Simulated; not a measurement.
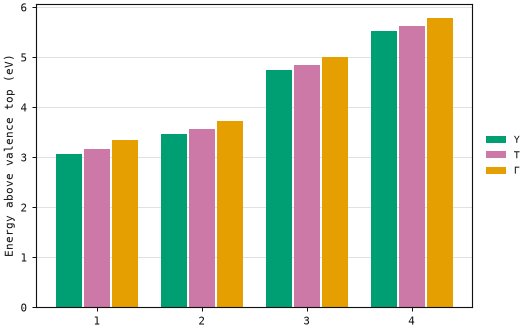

Lowest conduction level at each named k point, counted from the valence-band top at Γ, by several methods on one cell of TiAl2O5, space group Cmcm, 16 atoms in the primitive cell, relaxed with r2SCAN; a = 5.01 Å, b = 5.01 Å, c = 9.67 Å, α = 90.00°, β = 90.00°, γ = 137.96°. All runs are without spin-orbit coupling and carry no moments. In reduced coordinates of the cell that was run, Y is (−0.5, 0.5, 0) and T is (−0.5, 0.5, 0.5). The cell is at 6 GPa in PBE.

### Which column is which method? They are HSE06, r2SCAN, PBE and PBE0.

1 is PBE; 2 is r2SCAN; 3 is HSE06; 4 is PBE0.

| method | program | Y (eV) | T (eV) | Γ (eV) |
| --- | --- | --- | --- | --- |
| PBE | unnamed code | 3.07 | 3.17 | 3.34 |
| r2SCAN | unnamed code | 3.47 | 3.57 | 3.72 |
| HSE06 | unnamed code | 4.75 | 4.85 | 5.01 |
| PBE0 | unnamed code | 5.52 | 5.62 | 5.78 |

### Does HSE06 shift these levels rigidly from PBE?

The shifts are +1.68 eV at Y, +1.68 eV at T and +1.67 eV at Γ, and at points that aren't plotted +1.68 eV (Z), +1.64 eV (S), +1.67 eV (R), +1.67 eV (X) and +1.70 eV (A): over the named points that both runs hold, a spread of 0.06 eV on a mean of 1.67 eV, so one shift describes them well.

Settings. PBE: built-in PAW set, 8×8×4 k mesh, 420 eV cutoff, Fermi-Dirac smearing of 0.02 eV. r2SCAN: built-in PAW set, 8×8×4 k mesh, 500 eV cutoff, fixed occupations. HSE06: built-in PAW set, 4×4×2 k mesh, 420 eV cutoff, fixed occupations. PBE0: built-in PAW set, 4×4×2 k mesh, 420 eV cutoff, fixed occupations.

The cell comes from a database of computed structures, and whether it is the stable form of this composition wasn't checked. r2SCAN, HSE06 and PBE0: the PAW data sets were made with another functional. LDA, GGA and most meta-GGA functionals understate gaps. HSE06 and PBE0: the k mesh is coarse, so the values aren't converged, least of all with exact exchange. In reduced coordinates of the cell that was run, Z is (0, 0, 0.5), S is (0, 0.5, 0), R is (0, 0.5, 0.5), X is (0.287, 0.287, 0) and A is (0.287, 0.287, 0.5).

Wall time of the runs with 16 atoms in the input: PBE band structure, 21 s; r2SCAN single point, 21 s; HSE06 single point, 75 s; PBE0 single point, 89 s. They ran on one NVIDIA H100 GPU, with 2 threads of AMD EPYC 7R13 (Zen 3). The times give a sense of scale, and aren't a controlled comparison. The hosts were shared, so the times are rough. The program was a development build.
